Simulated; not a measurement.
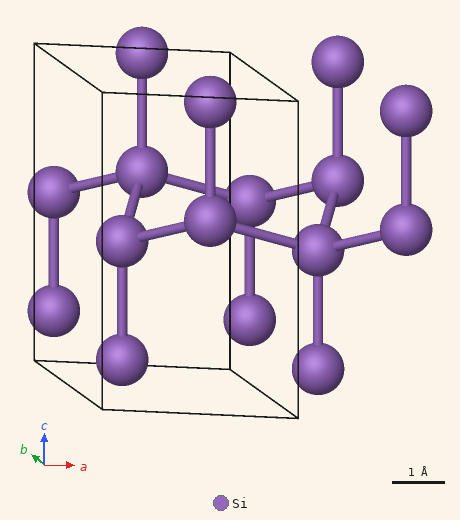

Reference structure: a crystal of Si (set up in P6_3/mmc). Style: ball-and-stick. Shown: the cell of the calculation, repeated 2 × 2 × 1 with one cell outlined, slightly off an axis.

Theory: DFT PBE, scalar-relativistic, plane waves, PAW. (plane-wave cutoff 420 eV; k-point mesh 12 × 12 × 6; occupations gaussian; smearing width 0.02 eV; no spin polarisation)

Change: Every silicon atom is replaced by carbon, which gives C. Cell and atoms are relaxed again (to zero pressure within 0.1 GPa, forces under 0.01 eV/Å).

What does the calculation give for the changed structure?

The volume per atom goes from 20.44 to 5.71 Å³. Cell: a = b 3.851 → 2.512 Å (−34.8 %), c 6.365 → 4.180 Å (−34.3 %). Volume −72.1 %. The space group stays P6_3/mmc (No. 194).

Drawn alike, the variant:

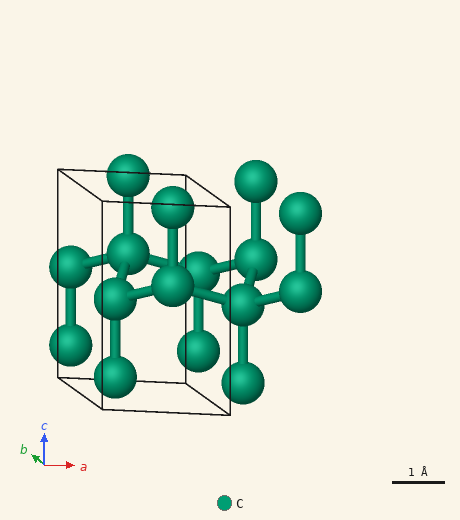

Cost: of two of the runs behind this (PBE cell relaxation; inputs of 4 atoms), the shorter took 2.4 s of wall time and the longer 12 s, on one thread of Intel Xeon 6975P-C (Granite Rapids). The hosts were shared, so the times are rough. The program was a development build.
